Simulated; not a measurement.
# Single-point calculation, with input and output: GaAs (part 2 of 2)

Continued. System: GaAs (slab, 18 atoms in the cell). Method: DFT PBE, scalar-relativistic, plane waves, PAW, no spin polarisation; cutoff 420 eV, 9×4×1 k-mesh, Gaussian smearing of 0.1 eV. The structure derives from an entry of the Crystallography Open Database. It belongs to a series of runs on one base structure; here: the substrate alone at its places in the stack.

Geometry of the input (Å; fractional positions):
```
4.0626  0.0000  0.0000
-2.0313  10.5549  0.0000
0.0000  0.0000  28.6874
As 0.6691  0.3319  0.2580
As -0.0010  -0.0016  0.2570
As 0.3319  0.6652  0.2579
Ga 0.4434  0.8880  0.2852
Ga 0.7761  0.5543  0.2857
Ga 0.1126  0.2202  0.2852
As 0.7735  0.5548  0.3748
As 0.1154  0.2218  0.3743
As 0.4427  0.8879  0.3743
Ga 0.5606  0.1103  0.4019
Ga 0.8866  0.7773  0.4024
Ga 0.2176  0.4437  0.4027
As 0.8799  0.7781  0.4906
As 0.2232  0.4440  0.4910
As 0.5624  0.1110  0.4899
Ga 0.6715  0.3318  0.5225
Ga 0.0069  0.0010  0.5220
Ga 0.3202  0.6668  0.5225
```

**Output, continued**
```
  k-point 1: bands = ["-36.0796", "-36.0727", "-36.0696", "-36.0620", "-36.0602", "-36.0547", "-36.0534", "-36.0522", "-36.0497", "-36.0243", "-36.0236", "-36.0175", "-36.0169", "-36.0140", "-36.0133", "-35.6917", "-35.6892", "-35.6882", "-35.6845", "-35.6837", "-35.6824", "-35.6810", "-35.6809", "-35.6800", "-35.6752", "-35.6743", "-35.6729", "-35.6719", "-35.6716", "-35.6707", "-34.9321", "-34.9317", "-34.9286", "-34.9283", "-34.9201", "-34.9196", "-34.9163", "-34.9155", "-34.9138", "-34.9129", "-34.9110", "-34.9094", "-34.9022", "-34.9006", "-34.8981", "-15.5860", "-15.5723", "-15.5674", "-15.5337", "-15.5319", "-15.5250", "-15.5247", "-15.5222", "-15.5215", "-15.4696", "-15.4647", "-15.4595", "-15.4570", "-15.4463", "-15.4352", "-15.3573", "-15.3491", "-15.3487", "-15.3049", "-15.2948", "-15.2770", "-15.2736", "-15.2700", "-15.2680", "-15.2340", "-15.2300", "-15.2256", "-15.2238", "-15.2156", "-15.2056", "-14.6836", "-14.6763", "-14.6733", "-14.6317", "-14.6221", "-14.6063", "-14.6047", "-14.6006", "-14.5970", "-14.5638", "-14.5595", "-14.5548", "-14.5538", "-14.5458", "-14.5360", "-12.6794", "-12.1978", "-11.9749", "-11.5395", "-11.4953", "-11.0592", "-10.9908", "-10.6153", "-10.0287", "-6.9205", "-6.5392", "-6.2900", "-6.1648", "-5.8591", "-5.1170", "-4.2875", "-4.2684", "-3.5689", "-3.5411", "-2.7942", "-2.6232", "-2.4226", "-2.3512", "-2.3067", "-2.1707", "-2.0719", "-1.7073", "-1.6425", "-1.4058", "-1.2456", "-1.1133", "-1.0993", "-0.9342", "-0.8657", "-0.7374", "-0.3250", "-0.2011", "-0.0432", "0.2965", "1.0305", "1.2231", "1.5143", "1.5935", "1.6046", "1.8489", "1.9762", "2.0476", "2.3649", "2.5627", "3.1354", "3.2137", "3.3728", "3.5978", "3.8079", "3.8182", "3.8985", "4.1140", "4.1904", "4.3862", "4.4118", "4.5150", "4.6094"]
  k-point 2: bands = ["-36.0796", "-36.0727", "-36.0696", "-36.0620", "-36.0602", "-36.0547", "-36.0534", "-36.0522", "-36.0497", "-36.0243", "-36.0236", "-36.0175", "-36.0169", "-36.0140", "-36.0133", "-35.6917", "-35.6892", "-35.6882", "-35.6845", "-35.6837", "-35.6824", "-35.6810", "-35.6809", "-35.6800", "-35.6752", "-35.6743", "-35.6729", "-35.6719", "-35.6716", "-35.6707", "-34.9321", "-34.9317", "-34.9286", "-34.9283", "-34.9201", "-34.9196", "-34.9163", "-34.9155", "-34.9138", "-34.9129", "-34.9110", "-34.9094", "-34.9022", "-34.9006", "-34.8981", "-15.5884", "-15.5692", "-15.5670", "-15.5319", "-15.5302", "-15.5294", "-15.5249", "-15.5222", "-15.5215", "-15.4702", "-15.4626", "-15.4612", "-15.4535", "-15.4515", "-15.4334", "-15.3541", "-15.3521", "-15.3496", "-15.3055", "-15.2857", "-15.2847", "-15.2724", "-15.2712", "-15.2678", "-15.2346", "-15.2280", "-15.2270", "-15.2211", "-15.2200", "-15.2039", "-14.6806", "-14.6791", "-14.6741", "-14.6324", "-14.6149", "-14.6122", "-14.6037", "-14.6016", "-14.5969", "-14.5643", "-14.5582", "-14.5555", "-14.5519", "-14.5494", "-14.5344", "-12.4998", "-12.4828", "-11.8065", "-11.7980", "-11.3367", "-10.9028", "-10.8860", "-10.8819", "-9.9187", "-6.9776", "-6.8463", "-6.1735", "-6.1534", "-6.1465", "-4.5224", "-4.5141", "-3.3927", "-3.3076", "-3.2985", "-2.9319", "-2.9271", "-2.8588", "-2.7702", "-2.2355", "-1.9738", "-1.9686", "-1.9614", "-1.9493", "-1.4707", "-1.3884", "-1.3802", "-1.0628", "-0.8858", "-0.8747", "-0.6084", "-0.6019", "-0.3024", "0.1690", "0.1712", "1.2156", "1.5575", "1.6892", "1.7011", "1.9595", "1.9625", "2.0532", "2.3327", "2.4308", "2.4416", "3.1115", "3.1286", "3.5787", "3.5835", "3.7734", "3.9006", "3.9249", "3.9915", "4.0075", "4.2620", "4.2780", "4.4869", "4.5031"]
  k-point 18: bands = ["-36.0793", "-36.0724", "-36.0694", "-36.0621", "-36.0602", "-36.0547", "-36.0536", "-36.0523", "-36.0498", "-36.0240", "-36.0234", "-36.0173", "-36.0166", "-36.0136", "-36.0132", "-35.6913", "-35.6889", "-35.6879", "-35.6846", "-35.6837", "-35.6826", "-35.6813", "-35.6809", "-35.6800", "-35.6748", "-35.6742", "-35.6725", "-35.6718", "-35.6711", "-35.6707", "-34.9323", "-34.9311", "-34.9286", "-34.9277", "-34.9200", "-34.9191", "-34.9165", "-34.9154", "-34.9136", "-34.9131", "-34.9109", "-34.9093", "-34.9024", "-34.9005", "-34.8978", "-15.5898", "-15.5866", "-15.5814", "-15.5332", "-15.5311", "-15.5301", "-15.5262", "-15.5244", "-15.5241", "-15.4694", "-15.4683", "-15.4651", "-15.4404", "-15.4355", "-15.4343", "-15.3484", "-15.3475", "-15.3445", "-15.3074", "-15.3065", "-15.3048", "-15.2705", "-15.2691", "-15.2686", "-15.2335", "-15.2326", "-15.2299", "-15.2107", "-15.2059", "-15.2051", "-14.6737", "-14.6723", "-14.6694", "-14.6353", "-14.6335", "-14.6322", "-14.6004", "-14.5978", "-14.5969", "-14.5635", "-14.5621", "-14.5591", "-14.5416", "-14.5366", "-14.5353", "-11.5913", "-11.2938", "-11.2723", "-11.0425", "-10.8719", "-10.8590", "-10.0883", "-9.8811", "-9.8644", "-6.9731", "-6.9669", "-6.8282", "-6.8215", "-6.7551", "-6.1531", "-6.1437", "-6.1391", "-5.4951", "-3.6212", "-3.5278", "-3.4669", "-3.3748", "-3.1891", "-3.1786", "-3.1343", "-3.0630", "-2.9733", "-2.4920", "-2.4650", "-2.4449", "-2.1838", "-2.0678", "-1.9679", "-0.7485", "-0.6974", "-0.5472", "-0.3361", "-0.3254", "-0.2331", "1.7180", "1.8249", "1.9595", "2.1386", "2.2333", "2.5149", "2.5896", "2.6291", "2.8205", "2.9876", "3.3886", "3.7218", "3.9726", "4.0552", "4.1172", "4.1527", "4.1911", "4.4119", "4.7135", "4.7900", "4.8491", "4.8876", "5.0990"]
```

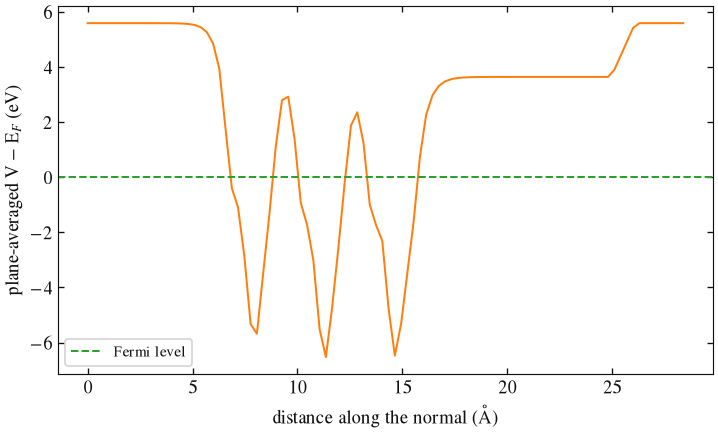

*Plane average of the electrostatic potential energy of an electron across the cell, from the Fermi level.*

The vacuum level lies 3.64 eV above the Fermi level on the upper side and 5.59 eV on the lower.

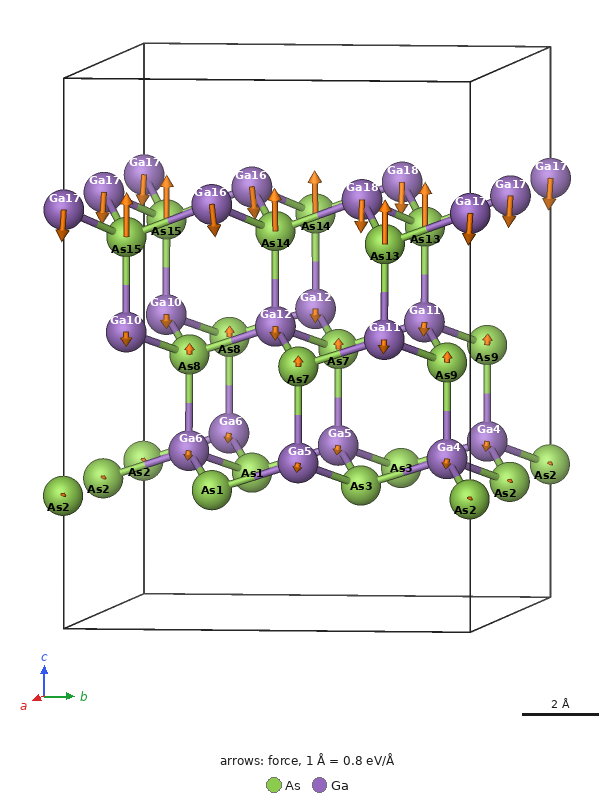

*Forces on the atoms as orange arrows (ball-and-stick view of the 2 × 1 repeat of the cell, with the vacuum cut short, seen slightly off an axis; atoms are numbered from 1 in the order of the input); the smallest are left out.*

The largest act on As13, As15 (0.95 eV/Å); As14 (0.93 eV/Å); Ga16, Ga18 (0.72 eV/Å); Ga17 (0.70 eV/Å), among others. The geometry is not a stationary point of this energy.

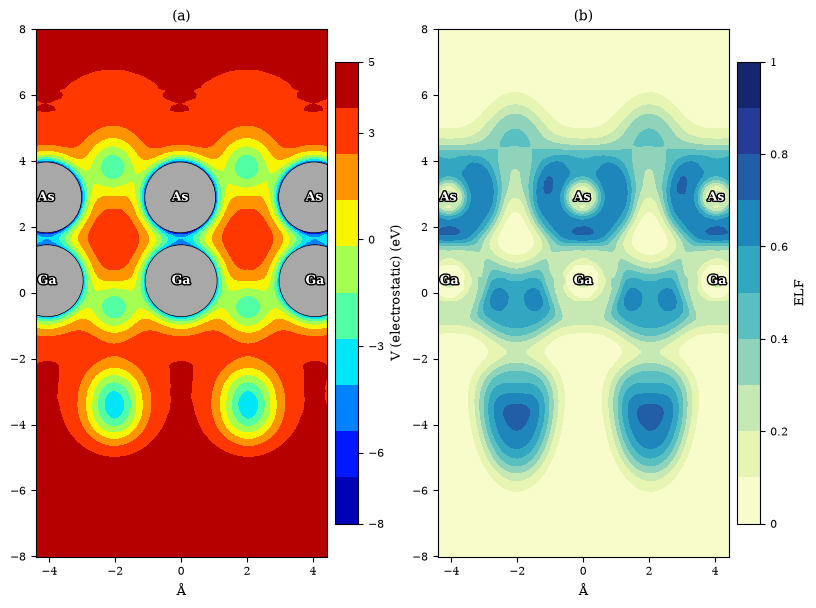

*(a) electrostatic potential (local pseudopotential plus Hartree) felt by an electron; (b) electron localisation function on the (010) plane of the calculation cell, a cut from vacuum to vacuum. Grey discs, where drawn, cover atomic cores.*

Ga–As (2.53 Å): the ELF is about 0.65 at the midpoint. Ga–As (2.53 Å): the ELF is about 0.65 at the midpoint. The strong features right at Ga lie inside the PAW spheres (semicore, d or f shells) and say nothing about bonding. The fields are those of the smooth PAW valence density.

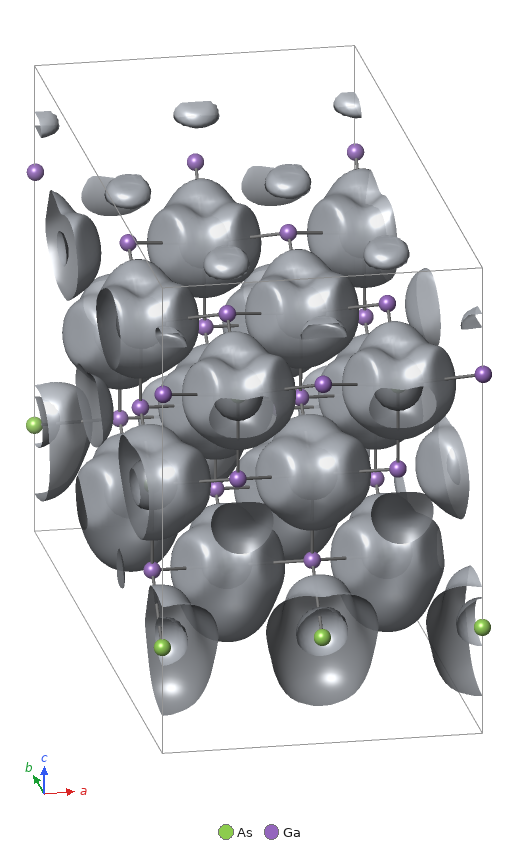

*Isosurface of the electron localisation function at 0.55 (grey), seen at an oblique angle. Only the valence region is drawn (cores and ρ < 0.01 e/Å³ removed). Sticks mark near contacts.*

Counts are for one cell; the picture repeats the cell along the surface. Profiles from the grid: Ga–As (2.47 Å): the ELF is about 0.70 at the midpoint.

A run of the PBE single point behind this (18 atoms in its input) took 3.7 min of wall time on 4 threads of Arm Neoverse V1, with a peak memory of 4.9 GiB. The command was `dft run input.yaml --threads 4 --pin off --max-ram 10240MiB --backend cpu --events-out ev --progress --plain --runs-dir out`. The host was shared with other jobs. The program was a development build.
